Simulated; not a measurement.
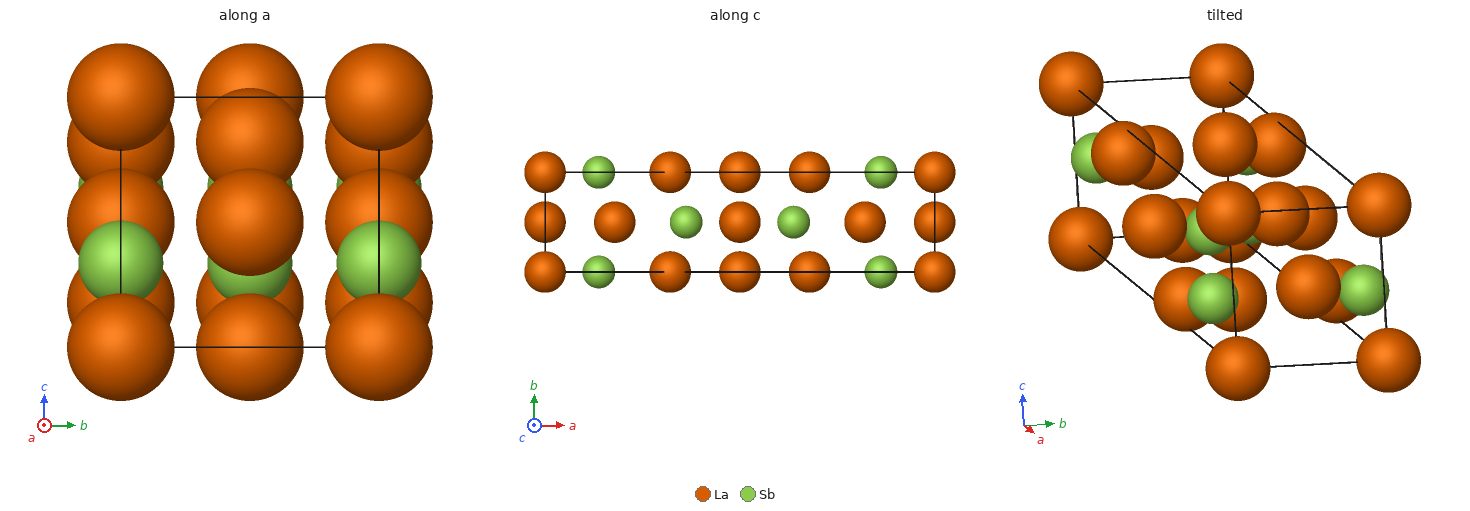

Crystal structure, spheres-only style, seen along the a axis, along the c axis and slightly off an axis. Atoms at the boundary of the conventional unit cell (the box) are drawn once for each face, edge or corner they touch.

The lattice constants are a = 18.807 Å, b = 4.661 Å, c = 4.661 Å, α = 90.00°, β = 104.35°, γ = 90.00°.

The composition is La2Sb.

**What lattice type does the structure have?**

Base-centred monoclinic.

**Give the space group.**

Cm (No. 8).

Origin of the cell: a structure as deposited in the Crystallography Open Database. The cell was then strained or its atoms displaced on purpose. It went into a calculation with the program.

Run time: a run of the PBE single point behind this (6 atoms in its input) needed 81 s (wall time) on 4 threads of AMD EPYC (Zen 3), with a peak memory of 1.2 GiB. The host was shared with other jobs. The program was a development build.
